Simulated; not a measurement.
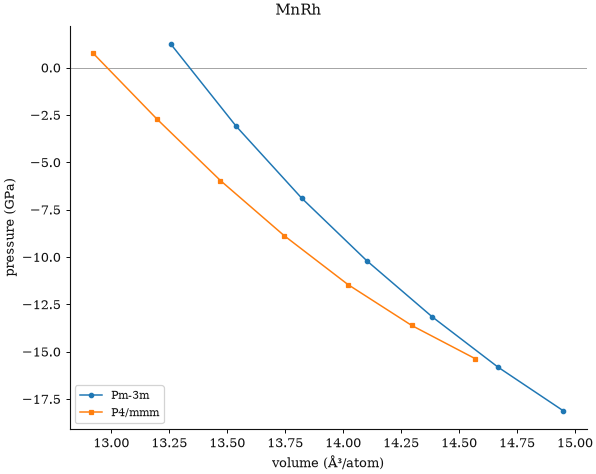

The picture above shows the pressure against volume, with one curve for each structure, for MnRh.

Method: all-electron LAPW DFT, collinear spins; energies at scaled volumes of the given cell, shape and fractions fixed, counted from the fit's minimum, third-order Birch-Murnaghan fit. Level: PBEsol, collinear spin.

```tsv
setting	value
occupations	Fermi–Dirac
smearing width	0.05 eV
potentials	all electron LAPW, scalar relativistic
```

Settings that differ: Pm-3m: k mesh 9×9×9; P4/mmm: k mesh 10×10×8.

> Order the curves by fitted equilibrium volume, smallest first.

P4/mmm 12.991, Pm-3m 13.332 Å³/atom.

> Order the curves by fitted bulk modulus, smallest first.

P4/mmm 181.6, Pm-3m 207.9 GPa.

> For Pm-3m: read off the course of the pressure.

It falls from 1.25 GPa at volume 13.26 Å³/atom to −18.11 GPa at 14.95 Å³/atom, and changes sign near 13.34 Å³/atom.

> For P4/mmm: how does the pressure vary with volume?

It falls from 0.77 GPa at volume 12.92 Å³/atom to −15.37 GPa at 14.57 Å³/atom, and changes sign near 12.98 Å³/atom.

Cost: of two timed runs behind this (PBEsol equation of state; inputs of 2 atoms), the shorter took 96 s of wall time and the longer 4.6 min, on 2 threads of Intel Xeon Platinum 8375C (Ice Lake) or Intel Xeon Platinum 8488C (Sapphire Rapids). The hosts were shared with other jobs. The program was a development build.
